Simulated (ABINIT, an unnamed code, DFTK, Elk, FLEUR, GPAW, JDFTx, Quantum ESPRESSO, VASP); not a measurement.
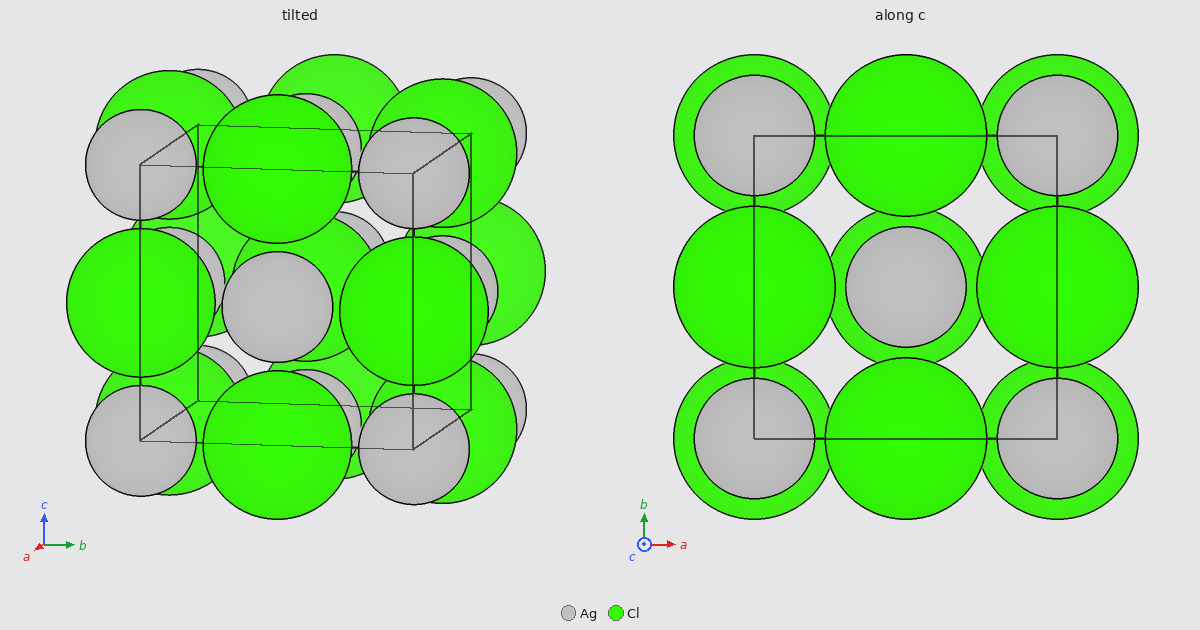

AgCl, rock salt (NaCl type), space group Fm-3m (No. 225), a = 5.470 Å, b = 5.470 Å, c = 5.470 Å, α = 90.00°, β = 90.00°, γ = 90.00°. View slightly off an axis and along the c axis, drawn as a space-filling model. Atoms at the boundary of the conventional unit cell (the box) are drawn once for each face, edge or corner they touch. The cell is a structure as deposited in the Crystallography Open Database.

One fixed geometry in nine programs or potential sets. Alike in all runs: functional PBE; k mesh 8 × 8 × 8 on the run's cell of 2 atoms; occupations fermi-dirac, width 0.05 eV; no spin polarisation; no spin-orbit coupling. A dash marks a pressure that wasn't computed or isn't reliable.

```tsv
program	gap (eV)	pressure (GPa)
VASP (PBE potentials, release 64 Ag, Cl)	0.90	3.8
ABINIT (JTH PAW PBE v2.0)	0.90	3.9
GPAW (PAW data 1.2.1)	0.88	4.0
JDFTx (PseudoDojo 0.5 standard)	0.91	3.8
FLEUR (all-electron)	0.91	-
unnamed code (unnamed-code PAW soft_1)	0.91	4.0
Elk (all-electron)	0.90	-
Quantum ESPRESSO (SSSP 1.3 efficiency)	?	?
DFTK (PseudoDojo 0.4.1 standard)	0.91	3.8
```

> Estimate the row of Quantum ESPRESSO (SSSP 1.3 efficiency).

A gap of 0.97 eV and a pressure of 3.9 GPa. The other rows span 0.88 to 0.91 eV and 3.8 to 4.0 GPa.

> Is this cell larger or smaller than the equilibrium cell of this functional?

Smaller: all pressures given are positive (3.8 to 4.0 GPa), so its volume would grow.

Gaps are the least found on the k-mesh, which can miss the band edges. Plane-wave pressures hold the error of each finite cutoff.

How long it took:

- VASP: on 1 core of an AMD EPYC 7R43 (Zen 3), started by `mpirun -np 1 vasp_std > vasp.out`.
- ABINIT: on 1 thread of an Arm Neoverse V1, started by `abinit run.abi > log 2>&1`.
- GPAW: on 1 thread of an Arm Neoverse V1, started by `OMP_NUM_THREADS=1 python run.py`.
- JDFTx: on 1 thread of an Arm Neoverse V1, started by `jdftx -c 1 -i AgCl.in -o AgCl.out`.
- FLEUR: on 1 thread of an Intel Xeon Platinum 8488C (Sapphire Rapids), started by `inpgen -f crystal.txt -profile fastHighL; fleur_MPI`.
- unnamed code: 1.2 s of wall time on 1 thread of an Intel Xeon at 2.3 GHz, started by `dft run input.yaml --threads 1 --pin off --max-ram 3584MiB --backend cpu --events-out ev --progress --plain --runs-dir out`.
- Elk: on 4 threads of an Arm Neoverse V2, started by `OMP_NUM_THREADS=4 elk`.
- Quantum ESPRESSO: on 1 thread of an Arm Neoverse V2, started by `OMP_NUM_THREADS=1 pw.x -in pw.in > pw.out`.
- DFTK: on 1 thread of an Intel Xeon Platinum 8488C (Sapphire Rapids), started by `julia --threads=1 run.jl`.

Each run was timed once on a host shared with other jobs, which can slow it. A time includes anything else that the run computed. The unnamed code was a development build. The version of Quantum ESPRESSO was 7.5.
